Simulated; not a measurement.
NaNbN2: molecular dynamics (part 1 of 2)

NaNbN2 (16 atoms in the cell), computed with DFT PBEsol, scalar-relativistic, plane waves, PAW, no spin polarisation.

The structure derives from a Materials Project entry. Some settings of this run were made unusual or wrong on purpose.

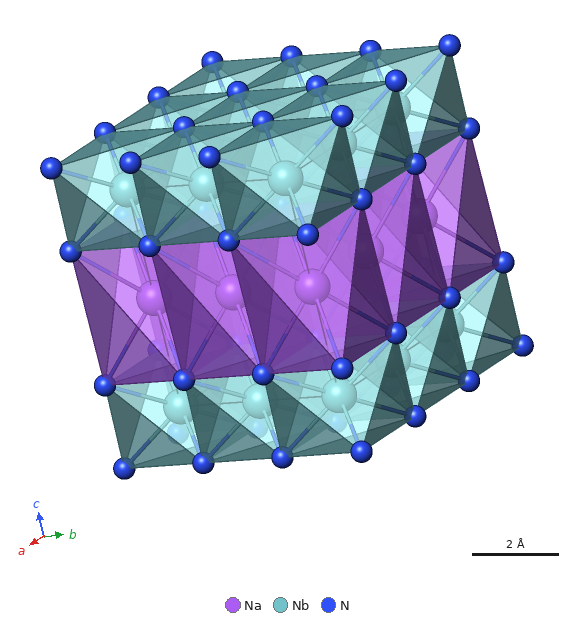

*The input geometry (polyhedral view of the cell of the calculation, seen slightly off an axis; polyhedra are completed across the faces of the cell).*

## Input
```yaml
crystal:
  lattice:
    - [3.2456260954, -5.6215892996, 0.0]
    - [-3.2456260954, -5.6215892996, 0.0]
    - [0.0, -3.7477261998, -5.8264535976]
  atoms:
    - { symbol: Na, position: [0.0, 0.0, 0.5] }
    - { symbol: Na, position: [0.5, 0.0, 0.5] }
    - { symbol: Na, position: [0.0, 0.5, 0.5] }
    - { symbol: Na, position: [0.5, 0.5, 0.5] }
    - { symbol: Nb, position: [0.5, 0.5, 0.0] }
    - { symbol: Nb, position: [0.0, 0.5, 0.0] }
    - { symbol: Nb, position: [0.5, 0.0, 0.0] }
    - { symbol: Nb, position: [0.0, 0.0, 0.0] }
    - { symbol: "N", position: [0.23214882, 0.23214882, 0.80355354] }
    - { symbol: "N", position: [0.73214882, 0.23214882, 0.80355354] }
    - { symbol: "N", position: [0.23214882, 0.73214882, 0.80355354] }
    - { symbol: "N", position: [0.73214882, 0.73214882, 0.80355354] }
    - { symbol: "N", position: [0.76785118, 0.76785118, 0.19644646] }
    - { symbol: "N", position: [0.26785118, 0.76785118, 0.19644646] }
    - { symbol: "N", position: [0.76785118, 0.26785118, 0.19644646] }
    - { symbol: "N", position: [0.26785118, 0.26785118, 0.19644646] }
basis:
  ecutwfc: 420
kpoints:
  mp_grid: { grid: [2, 2, 2], shift: [0.5, 0.5, 0.5] }
hamiltonian:
  xc: pbesol
scf:
  occupations: { method: fermi_dirac, width: 0.2241 }
  lower_state_search: "off"
  convergence: { dr2_threshold: 1.0e-07 }
output:
  forces: true
  stress: true
md:
  timestep: 8.0
  n_steps: 30
  ensemble: nvt_langevin
  temperature: 2600.0
  initial_velocities: maxwell_boltzmann
  seed: 89132
  friction: 0.005
```

Run as:
```bash
dft run input.yaml --threads 4 --pin off --max-ram 5120MiB --backend cpu --events-out ev --progress --plain --runs-dir out
```

## Output
```
Warning: md: disabling space-group detection — thermal motion breaks the input geometry's symmetry, so no spatial operation reduces the k-mesh or symmetrises the density; time reversal is kept, so that k and −k are solved as one point where they differ and the mesh holds both, and exact exchange and, on two spinor components, a DFT+U term hold to it where the run has them: on two components no moment then forms, and a state that bears one, which a typed moment (crystal.atoms[].spin; refused beside efield: under a hybrid functional) reaches, can lie lower, under hf by electronvolts; crystal.symmetry.detect: false (a key that needs symmetry detection or time reversal refuses this as the deck is read) with time_reversal: false beside it drops time reversal too
Warning: output.stress: scf.convergence.dr2_threshold = 1e-7 eV (the SCF's general default) is looser than the 1.6e-9 eV advised for a printed stress (1e-10 eV for each atom of the cell: 16). What an SCF threshold leaves in a stress goes as its square root, and in the free energy as the threshold itself, and one threshold admits the most on a small cell: of the crystals measured, under no hybrid functional and no lock of the moments, on runs that ended without the residual-converged pass, on stresses that held no estimate of that error, the worst erred by over 100 MPa in a component at 1e-7 eV an atom and by under 5 at 1e-10. Set scf.convergence.dr2_threshold to 1.6e-9 eV or tighter. The threshold is an SCF's pass mark: one that does not reach it within its budget of iterations ends unconverged, or closes short of it on a stop that the run arms, and scf.convergence.dr2_threshold's page says what that costs each kind of run
band count auto-derived: 83 (N_el = 128.0; filled up to band 64; 80 by the electrons, moments and atoms)
Engine: dft, aarch64-unknown-linux-gnu
Pseudopotentials: kind: paw
Pseudopotential: Na, paw, valence charge 9, recommended cutoff 420 eV (normal), Na.paw
Pseudopotential: Nb, paw, valence charge 13, recommended cutoff 420 eV (normal), Nb.paw
Pseudopotential: N, paw, valence charge 5, recommended cutoff 420 eV (normal), N.paw
Functional definition: PBEsol
  exchange = pbesol_x
  correlation = pbesol_c
Crystal: 16 atoms, lattice volume = 212.614 Å³
Basis set: ecut = 420 eV, 4171 PW (Γ), exchange–correlation on 90×90×96 points (8 copies of the dense FFT grid, shifted against one another)
Bands: 83, of which v1, the nominal top of the filled ones, is band 64 counted from 1 (63 counted from 0)
Symmetry: 1 space group operations
k-points: 4 of 8 (time reversal used)
Non-local potential: Na, projectors of the file, l = 0: 3, l = 1: 2, l = 2: 1
Non-local potential: Nb, projectors of the file, l = 0: 3, l = 1: 2, l = 2: 2, l = 3: 1
Non-local potential: N, projectors of the file, l = 0: 2, l = 1: 2, l = 2: 1
PAW form: soft (Blöchl's): semilocal exchange-correlation on the pseudo side does not see the compensation charge
PAW frozen core: Na, regenerated for the run's functional, and the local potential with it (the file was generated under x = pbe(κ = 0.804, μ = 0.2195149727645171), c = pbe(β = 0.06672455060314922))
PAW frozen core: Nb, regenerated for the run's functional, and the local potential with it (the file was generated under x = pbe(κ = 0.804, μ = 0.2195149727645171), c = pbe(β = 0.06672455060314922))
PAW frozen core: N, regenerated for the run's functional, and the local potential with it (the file was generated under x = pbe(κ = 0.804, μ = 0.2195149727645171), c = pbe(β = 0.06672455060314922))
PAW one-centre angular grid: Na, 110 points (default); XC on 64 Gauss nodes
PAW one-centre angular grid: Nb, 590 points (default); XC on 64 Gauss nodes
PAW one-centre angular grid: N, 110 points (default); XC on 64 Gauss nodes
Initial density: superposition of atomic densities (neutral atoms: chi_scale 0, normalization atom), corrected by the library's trained network
Initial wavefunctions: pseudopotential atomic-orbital guess
Functional: x = pbesol(κ = 0.804, μ = 0.12345679012345678), c = pbesol(β = 0.046)
SCF iter   1: F=—  HF=-26925.554999 eV  |F-HF|=—  |Δ(HF+E_count)|=         —  Δρ=1.01e-2  dr2=1.99e-1  ethr=1.77e-3  ⟨swp⟩=5.8  Hψ=1280  notcnv=0
preconditioner: auto → Resta (q_TF=auto, 2.507 Å⁻¹)  ε∞=4.2  [insulator: Δε(μ)=1.478 eV  Ē_g=13.345 eV  σ=0.224 eV  W_gap=0.93  n_scr=58 (ndim 8)  ℏωp=23.9 eV  f_vac=0.037  D(μ)=0.93/eV (n_scr^D=0)  ε∞_Penn≈4.2]
SCF iter   2: F=—  HF=-26925.527794 eV  |F-HF|=—  |Δ(HF+E_count)|=   2.72e-2  Δρ=4.82e-3  dr2=8.22e-2  ethr=1.56e-4  ⟨swp⟩=2.0  Hψ=486  notcnv=0
SCF iter   3: F=—  HF=-26925.516040 eV  |F-HF|=—  |Δ(HF+E_count)|=   1.18e-2  Δρ=1.96e-3  dr2=7.28e-3  ethr=6.42e-5  ⟨swp⟩=2.0  Hψ=378  notcnv=0
SCF iter   4: F=—  HF=-26925.514643 eV  |F-HF|=—  |Δ(HF+E_count)|=   1.40e-3  Δρ=3.64e-4  dr2=2.86e-4  ethr=5.69e-6  ⟨swp⟩=2.0  Hψ=451  notcnv=0
SCF iter   5: F=—  HF=-26925.514686 eV  |F-HF|=—  |Δ(HF+E_count)|=   4.30e-5  Δρ=8.30e-5  dr2=2.61e-5  ethr=2.23e-7  ⟨swp⟩=2.0  Hψ=419  notcnv=0
SCF iter   6: F=—  HF=-26925.514732 eV  |F-HF|=—  |Δ(HF+E_count)|=   4.59e-5  Δρ=3.82e-5  dr2=2.55e-6  ethr=2.04e-8  ⟨swp⟩=2.0  Hψ=571  notcnv=0
SCF iter   7: F=—  HF=-26925.514732 eV  |F-HF|=—  |Δ(HF+E_count)|=   3.11e-7  Δρ=1.50e-5  dr2=7.17e-7  ethr=1.99e-9  ⟨swp⟩=2.0  Hψ=572  notcnv=0
SCF iter   8: F=—  HF=-26925.514732 eV  |F-HF|=—  |Δ(HF+E_count)|=   1.17e-8  Δρ=1.02e-5  dr2=3.42e-7  ethr=5.60e-10  ⟨swp⟩=2.0  Hψ=430  notcnv=0
SCF iter   9: F=-26925.514731 eV  HF=-26925.514732 eV  |F-HF|=6.86e-9  |Δ(HF+E_count)|=   4.87e-8  Δρ=2.18e-6  dr2=1.59e-8  ethr=7.81e-11  ⟨swp⟩=2.5  Hψ=999  notcnv=0
SCF 1 converged in 9 iterations: F = -26925.514731 eV  dr2 = 1.59e-8
  greatest PAW one-centre occupation: 0.999 electrons in one spin orbital (limit 2), on the Na atom at site 2 (counted from 0), in its partial waves of l = 0
md step     0: t =     0.00 fs  T =  2437.5 K  F+E_penalty+E_count = -26925.51473150 eV  E_kin = 5.041140 eV  P_inst = -17.2929 GPa  (9 SCF iters)
Initial density: handed on by an earlier stage of this run
Initial wavefunctions: those handed on with the density
iter 1 solved again at ethr=4.30e-4 eV; its pass at ethr=3.10e-3 eV (dr2=5.50e-1 eV) is discarded
SCF iter   1: F=—  HF=-26924.570503 eV  |F-HF|=—  |Δ(HF+E_count)|=         —  Δρ=1.79e-2  dr2=5.50e-1  ethr=4.30e-4  ⟨swp⟩=1.0  Hψ=2139  notcnv=0
preconditioner: auto → Resta (q_TF=auto, 2.507 Å⁻¹)  ε∞=4.2  [insulator: Δε(μ)=1.307 eV  Ē_g=13.310 eV  σ=0.224 eV  W_gap=0.89  n_scr=58 (ndim 8)  ℏωp=23.9 eV  f_vac=0.026  D(μ)=1.09/eV (n_scr^D=0)  ε∞_Penn≈4.2]
SCF iter   2: F=—  HF=-26924.472571 eV  |F-HF|=—  |Δ(HF+E_count)|=   9.79e-2  Δρ=9.78e-3  dr2=1.93e-1  ethr=4.30e-4  ⟨swp⟩=2.0  Hψ=384  notcnv=0
SCF iter   3: F=—  HF=-26924.442553 eV  |F-HF|=—  |Δ(HF+E_count)|=   3.00e-2  Δρ=6.11e-3  dr2=9.14e-2  ethr=1.51e-4  ⟨swp⟩=2.0  Hψ=434  notcnv=0
SCF iter   4: F=—  HF=-26924.426734 eV  |F-HF|=—  |Δ(HF+E_count)|=   1.58e-2  Δρ=1.43e-3  dr2=6.17e-3  ethr=7.14e-5  ⟨swp⟩=2.0  Hψ=432  notcnv=0
SCF iter   5: F=—  HF=-26924.426213 eV  |F-HF|=—  |Δ(HF+E_count)|=   5.20e-4  Δρ=7.53e-4  dr2=1.38e-3  ethr=4.82e-6  ⟨swp⟩=2.0  Hψ=432  notcnv=0
SCF iter   6: F=—  HF=-26924.426258 eV  |F-HF|=—  |Δ(HF+E_count)|=   4.48e-5  Δρ=2.99e-4  dr2=2.81e-4  ethr=1.08e-6  ⟨swp⟩=2.0  Hψ=414  notcnv=0
SCF iter   7: F=—  HF=-26924.426254 eV  |F-HF|=—  |Δ(HF+E_count)|=   4.45e-6  Δρ=9.81e-5  dr2=2.46e-5  ethr=2.19e-7  ⟨swp⟩=2.0  Hψ=424  notcnv=0
SCF iter   8: F=—  HF=-26924.426309 eV  |F-HF|=—  |Δ(HF+E_count)|=   5.50e-5  Δρ=4.65e-5  dr2=7.12e-6  ethr=1.92e-8  ⟨swp⟩=2.0  Hψ=460  notcnv=0
SCF iter   9: F=—  HF=-26924.426309 eV  |F-HF|=—  |Δ(HF+E_count)|=   1.20e-8  Δρ=1.95e-5  dr2=1.11e-6  ethr=5.56e-9  ⟨swp⟩=2.0  Hψ=432  notcnv=0
SCF iter  10: F=—  HF=-26924.426309 eV  |F-HF|=—  |Δ(HF+E_count)|=   9.92e-8  Δρ=7.90e-6  dr2=1.95e-7  ethr=8.66e-10  ⟨swp⟩=2.0  Hψ=420  notcnv=0
SCF iter  11: F=—  HF=-26924.426309 eV  |F-HF|=—  |Δ(HF+E_count)|=   1.62e-8  Δρ=5.86e-6  dr2=1.08e-7  ethr=7.81e-11  ⟨swp⟩=4.0  Hψ=955  notcnv=0
SCF iter  12: F=-26924.426309 eV  HF=-26924.426309 eV  |F-HF|=1.02e-8  |Δ(HF+E_count)|=   6.82e-9  Δρ=2.39e-6  dr2=1.68e-8  ethr=7.81e-11  ⟨swp⟩=3.0  Hψ=792  notcnv=0
SCF 2 converged in 12 iterations: F = -26924.426309 eV  dr2 = 1.68e-8
md step     1: t =     8.00 fs  T =  2195.7 K  F+E_penalty+E_count = -26924.42630891 eV  E_kin = 4.540959 eV  P_inst = -16.3967 GPa  (12 SCF iters)
[... from here on the SCF iterations and repeated set-up lines of each step are left out, up to the last step ...]
SCF 3 converged in 11 iterations: F = -26923.512313 eV  dr2 = 9.32e-8
md step     2: t =    16.00 fs  T =  1989.6 K  F+E_penalty+E_count = -26923.51231272 eV  E_kin = 4.114851 eV  P_inst = -9.6302 GPa  (11 SCF iters)
SCF 4 converged in 12 iterations: F = -26922.763216 eV  dr2 = 3.77e-9
md step     3: t =    24.00 fs  T =  1544.6 K  F+E_penalty+E_count = -26922.76321574 eV  E_kin = 3.194390 eV  P_inst = -1.9002 GPa  (12 SCF iters)
SCF 5 converged in 11 iterations: F = -26922.888581 eV  dr2 = 2.34e-8
md step     4: t =    32.00 fs  T =  1744.4 K  F+E_penalty+E_count = -26922.88858142 eV  E_kin = 3.607689 eV  P_inst = 1.2553 GPa  (11 SCF iters)
SCF 6 converged in 10 iterations: F = -26923.161888 eV  dr2 = 6.23e-8
md step     5: t =    40.00 fs  T =  2013.2 K  F+E_penalty+E_count = -26923.16188823 eV  E_kin = 4.163531 eV  P_inst = -0.6704 GPa  (10 SCF iters)
SCF 7 converged in 11 iterations: F = -26922.938060 eV  dr2 = 8.01e-8
md step     6: t =    48.00 fs  T =  1838.1 K  F+E_penalty+E_count = -26922.93805959 eV  E_kin = 3.801514 eV  P_inst = -4.3346 GPa  (11 SCF iters)
SCF 8 converged in 12 iterations: F = -26921.951560 eV  dr2 = 2.57e-8
md step     7: t =    56.00 fs  T =  1460.9 K  F+E_penalty+E_count = -26921.95155966 eV  E_kin = 3.021321 eV  P_inst = -4.0112 GPa  (12 SCF iters)
SCF 9 converged in 12 iterations: F = -26922.017091 eV  dr2 = 1.26e-8
md step     8: t =    64.00 fs  T =  1714.9 K  F+E_penalty+E_count = -26922.01709100 eV  E_kin = 3.546731 eV  P_inst = -1.6729 GPa  (12 SCF iters)
SCF 10 converged in 11 iterations: F = -26921.411715 eV  dr2 = 6.12e-8
md step     9: t =    72.00 fs  T =  1510.2 K  F+E_penalty+E_count = -26921.41171495 eV  E_kin = 3.123321 eV  P_inst = 2.7131 GPa  (11 SCF iters)
SCF 11 converged in 11 iterations: F = -26922.654527 eV  dr2 = 8.57e-8
md step    10: t =    80.00 fs  T =  1865.0 K  F+E_penalty+E_count = -26922.65452664 eV  E_kin = 3.857149 eV  P_inst = 0.4333 GPa  (11 SCF iters)
SCF 12 converged in 12 iterations: F = -26921.674532 eV  dr2 = 2.24e-8
md step    11: t =    88.00 fs  T =  1552.2 K  F+E_penalty+E_count = -26921.67453172 eV  E_kin = 3.210205 eV  P_inst = 3.0399 GPa  (12 SCF iters)
SCF 13 converged in 11 iterations: F = -26921.510228 eV  dr2 = 8.44e-8
md step    12: t =    96.00 fs  T =  1664.7 K  F+E_penalty+E_count = -26921.51022803 eV  E_kin = 3.442945 eV  P_inst = 4.7928 GPa  (11 SCF iters)
SCF 14 converged in 11 iterations: F = -26922.456552 eV  dr2 = 4.77e-8
md step    13: t =   104.00 fs  T =  2285.8 K  F+E_penalty+E_count = -26922.45655239 eV  E_kin = 4.727462 eV  P_inst = 4.4961 GPa  (11 SCF iters)
SCF 15 converged in 12 iterations: F = -26921.995370 eV  dr2 = 3.84e-8
md step    14: t =   112.00 fs  T =  1952.3 K  F+E_penalty+E_count = -26921.99536954 eV  E_kin = 4.037592 eV  P_inst = 2.8591 GPa  (12 SCF iters)
SCF 16 converged in 12 iterations: F = -26922.292454 eV  dr2 = 6.40e-8
md step    15: t =   120.00 fs  T =  2006.7 K  F+E_penalty+E_count = -26922.29245357 eV  E_kin = 4.150132 eV  P_inst = -2.9717 GPa  (12 SCF iters)
SCF 17 converged in 12 iterations: F = -26921.732087 eV  dr2 = 3.73e-8
md step    16: t =   128.00 fs  T =  1926.1 K  F+E_penalty+E_count = -26921.73208714 eV  E_kin = 3.983540 eV  P_inst = -3.0213 GPa  (12 SCF iters)
SCF 18 converged in 11 iterations: F = -26922.155842 eV  dr2 = 4.00e-8
md step    17: t =   136.00 fs  T =  1666.8 K  F+E_penalty+E_count = -26922.15584239 eV  E_kin = 3.447287 eV  P_inst = 0.3031 GPa  (11 SCF iters)
SCF 19 converged in 11 iterations: F = -26922.912901 eV  dr2 = 8.09e-8
md step    18: t =   144.00 fs  T =  1950.9 K  F+E_penalty+E_count = -26922.91290124 eV  E_kin = 4.034708 eV  P_inst = 3.8528 GPa  (11 SCF iters)
SCF 20 converged in 11 iterations: F = -26923.482329 eV  dr2 = 7.57e-8
md step    19: t =   152.00 fs  T =  2332.9 K  F+E_penalty+E_count = -26923.48232882 eV  E_kin = 4.824709 eV  P_inst = 2.4098 GPa  (11 SCF iters)
SCF 21 converged in 12 iterations: F = -26922.869455 eV  dr2 = 9.13e-9
md step    20: t =   160.00 fs  T =  1940.6 K  F+E_penalty+E_count = -26922.86945507 eV  E_kin = 4.013534 eV  P_inst = 0.1813 GPa  (12 SCF iters)
SCF 22 converged in 12 iterations: F = -26922.394940 eV  dr2 = 6.95e-9
md step    21: t =   168.00 fs  T =  1716.9 K  F+E_penalty+E_count = -26922.39494013 eV  E_kin = 3.550877 eV  P_inst = -1.7694 GPa  (12 SCF iters)
SCF 23 converged in 12 iterations: F = -26922.944423 eV  dr2 = 1.57e-8
md step    22: t =   176.00 fs  T =  1892.3 K  F+E_penalty+E_count = -26922.94442311 eV  E_kin = 3.913643 eV  P_inst = -4.9085 GPa  (12 SCF iters)
SCF 24 converged in 11 iterations: F = -26923.941519 eV  dr2 = 5.69e-8
md step    23: t =   184.00 fs  T =  2191.7 K  F+E_penalty+E_count = -26923.94151946 eV  E_kin = 4.532780 eV  P_inst = -5.3120 GPa  (11 SCF iters)
SCF 25 converged in 11 iterations: F = -26923.775879 eV  dr2 = 6.48e-8
md step    24: t =   192.00 fs  T =  2063.0 K  F+E_penalty+E_count = -26923.77587873 eV  E_kin = 4.266715 eV  P_inst = -1.2206 GPa  (11 SCF iters)
SCF 26 converged in 12 iterations: F = -26922.621826 eV  dr2 = 3.35e-9
md step    25: t =   200.00 fs  T =  1786.7 K  F+E_penalty+E_count = -26922.62182604 eV  E_kin = 3.695274 eV  P_inst = 1.8839 GPa  (12 SCF iters)
SCF 27 converged in 11 iterations: F = -26923.096953 eV  dr2 = 7.59e-8
md step    26: t =   208.00 fs  T =  1821.4 K  F+E_penalty+E_count = -26923.09695256 eV  E_kin = 3.766951 eV  P_inst = -0.4943 GPa  (11 SCF iters)
SCF 28 converged in 11 iterations: F = -26923.729360 eV  dr2 = 4.24e-8
md step    27: t =   216.00 fs  T =  2315.0 K  F+E_penalty+E_count = -26923.72935994 eV  E_kin = 4.787816 eV  P_inst = -2.1895 GPa  (11 SCF iters)
SCF 29 converged in 11 iterations: F = -26923.596250 eV  dr2 = 2.96e-8
md step    28: t =   224.00 fs  T =  2301.0 K  F+E_penalty+E_count = -26923.59624972 eV  E_kin = 4.758926 eV  P_inst = -0.6594 GPa  (11 SCF iters)
SCF 30 converged in 11 iterations: F = -26923.313321 eV  dr2 = 3.07e-8
```

Run time: the PBEsol dynamics run behind this (16 atoms in its input) took 94 s of wall time on 4 threads (processor not recorded). The program was a development build.
